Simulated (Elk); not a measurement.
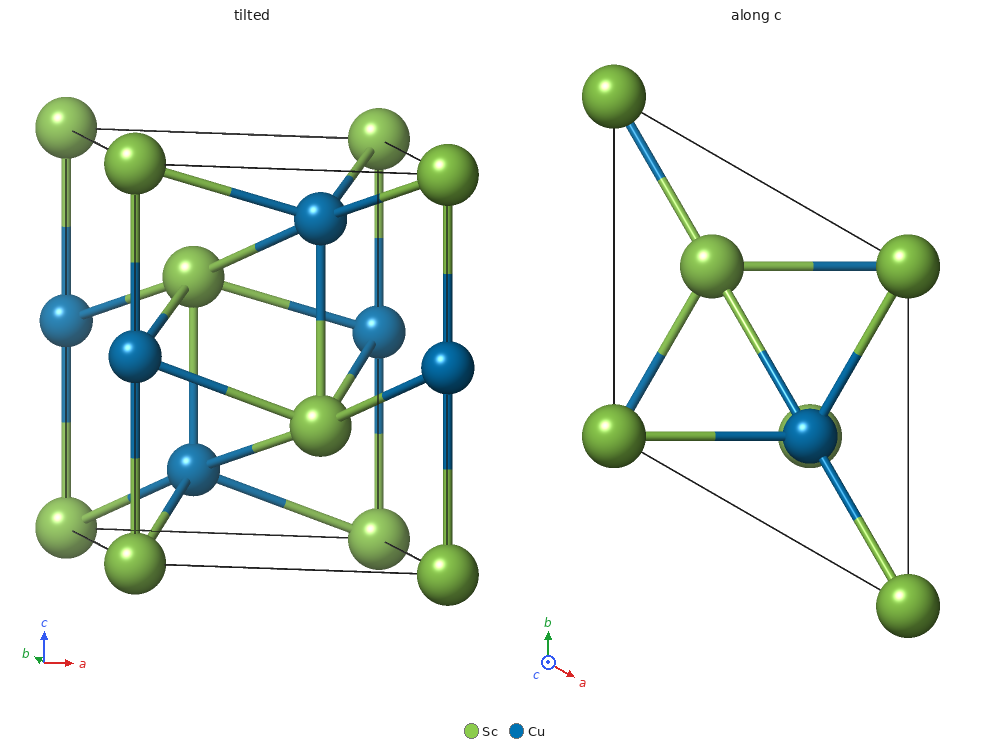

An orthographic ball-and-stick view of the structure, slightly off an axis and along the c axis. The wireframe shows the conventional unit cell. Cell: a = 4.583 Å, b = 4.583 Å, c = 5.613 Å, α = 90.00°, β = 90.00°, γ = 120.00°.

The formula is ScCu. Its lattice is rhombohedral (trigonal R), its space group R3m (No. 160). Counting shared atoms by their share gives 3 Sc, 3 Cu, or 6 atoms. The coordination shell of Sc holds eight Cu in a distorted cubic arrangement at about 2.7 to 2.9 Å. Cu sits among eight Sc in a distorted cubic arrangement at about 2.7 to 2.9 Å. The bonds build a three-dimensional framework.

The model was built from a structure listed in the Materials Project. The cell was then strained or its atoms displaced on purpose. Elk was used for an electronic-structure calculation on it.

Cost: the Elk run behind this (2 atoms in its input) took 3.6 min on one thread (processor not recorded).
